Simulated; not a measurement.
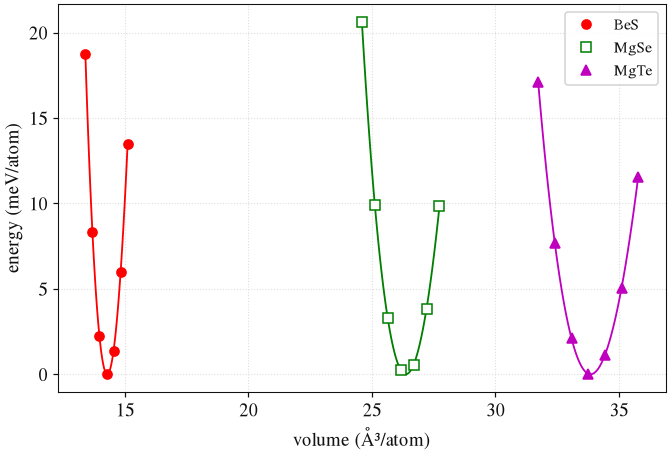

The picture above shows the energy against volume, with one curve for each compound, for BeS, MgSe and MgTe (all in space group F-43m (No. 216)).

Computed with an electronic-structure code: plane-wave DFT, no spin polarisation; energies at scaled volumes of the given cell, shape and fractions fixed, counted from the fit's minimum, third-order Birch-Murnaghan fit. Level: HSE06.

occupations Fermi–Dirac; smearing width 0.05 eV; potentials built-in PAW; wave cutoff 420 eV; density cutoff 1680 eV.

Settings that differ: BeS: k mesh 6×6×6; MgSe: k mesh 6×6×6; MgTe: k mesh 4×4×4.

Q: Order the curves by fitted equilibrium volume, smallest first.

A: BeS 14.290, MgSe 26.380, MgTe 33.855 Å³/atom.

Q: Order the curves by fitted bulk modulus, smallest first.

A: MgTe 37.0, MgSe 48.9, BeS 99.0 GPa.

Caveats: coarse k mesh (MgTe).

Timing: 3 timed runs behind this (HSE06 equation of state; inputs of 2 atoms) needed 45 s to 1.7 min of wall time each, on 2 threads of AMD EPYC 7R13 (Zen 3). The hosts were shared, and the program was a development build.
